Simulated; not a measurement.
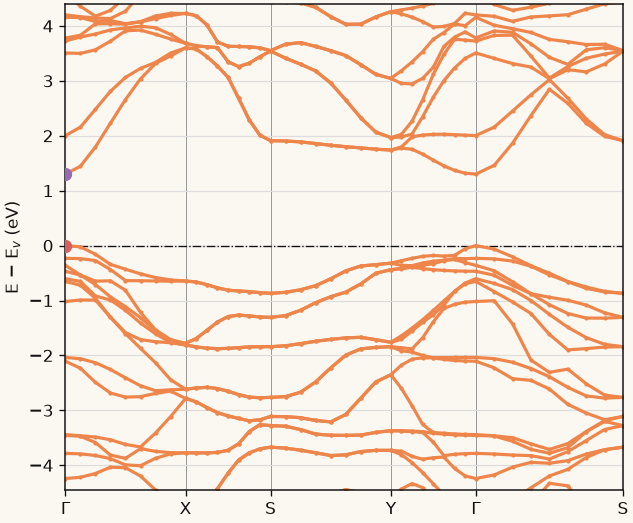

Describe the figure.

Band structure of HfS3 (slab), 8 atoms in the cell, biaxial strain +0.040, atoms relaxed. DFT PBE+D3(BJ), scalar-relativistic, plane waves, PAW, no spin polarisation, 8×6×1 k mesh, 420 eV cutoff. Energies are counted from the top of the valence band.

A semiconductor. The gap along this path is 1.30 eV and direct: both edges lie at Γ. The top valence level at Γ is a single band, not degenerate (spin aside). The top valence band spans 0.9 eV and the lowest conduction band 2.3 eV. The direct gaps are 4.25 eV at X, 2.06 eV at Y and 1.30 eV at Γ.

Spin-orbit coupling is left out, which matters for Hf.

Timing: the PBE+D3(BJ) relaxation behind this (8 atoms in its input) took 87 s on 2 threads (processor not recorded). The program was a development build.
